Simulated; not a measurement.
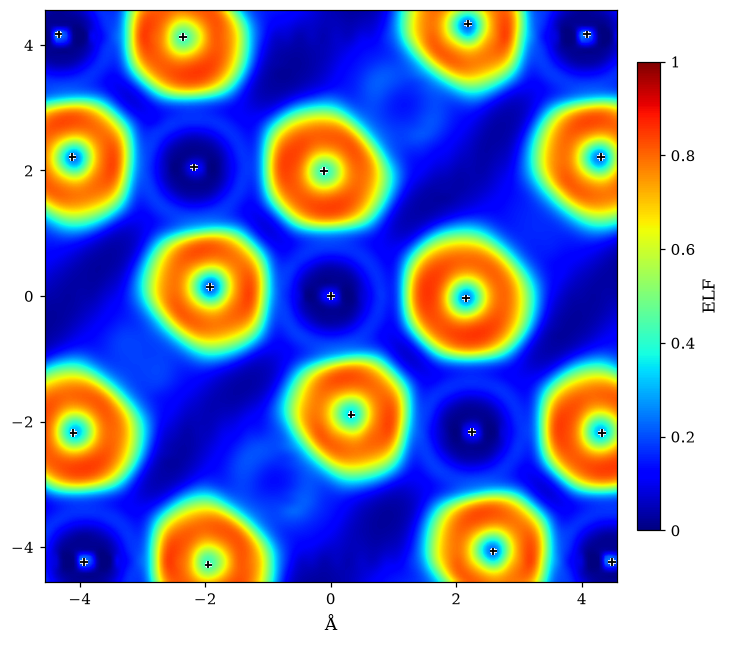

The electron localisation function on a plane through atoms (crosses mark nuclei in the plane).

All numbers below come from an electronic-structure code, DFT PBEsol, scalar-relativistic, plane waves, PAW.

Candidates:
A. In$_{2}$O$_{3}$, a = 5.51 Å, b = 5.51 Å, c = 14.54 Å, α = 90.00°, β = 90.00°, γ = 120.00°. Space group R-3c; a structure from a database of computed crystals, not necessarily the ambient phase.
B. SrHfO$_{3}$, a = 5.71 Å, b = 5.71 Å, c = 8.27 Å, α = 90.00°, β = 90.00°, γ = 90.00°. Space group I4/mcm; a structure from a database of computed crystals, not necessarily the ambient phase.
C. Ga$_{16}$SeO$_{23}$ (cell with a defect), a = 7.54 Å, b = 7.65 Å, c = 8.42 Å, α = 72.48°, β = 75.38°, γ = 67.31°. 

**Which candidate gave the map?**

Candidate C: Ga$_{16}$SeO$_{23}$ on the (110) plane of the calculation cell, which holds Ga and O. Ga–O (1.90 Å): the ELF peaks at about 0.85 in the valence shell of O, 0.6 Å from its nucleus, and is about 0.35 at the midpoint.

Wall times: PBEsol cell relaxation (2 runs, 10 atoms), 9.2 to 12 s each on 8 threads of AMD EPYC 7B13 (Zen 3); PBEsol relaxation (40 atoms), 77 s on 8 threads of AMD EPYC 9B14 (Zen 4). The times give a sense of scale, and aren't a controlled comparison. The hosts were shared, and the program was a development build.
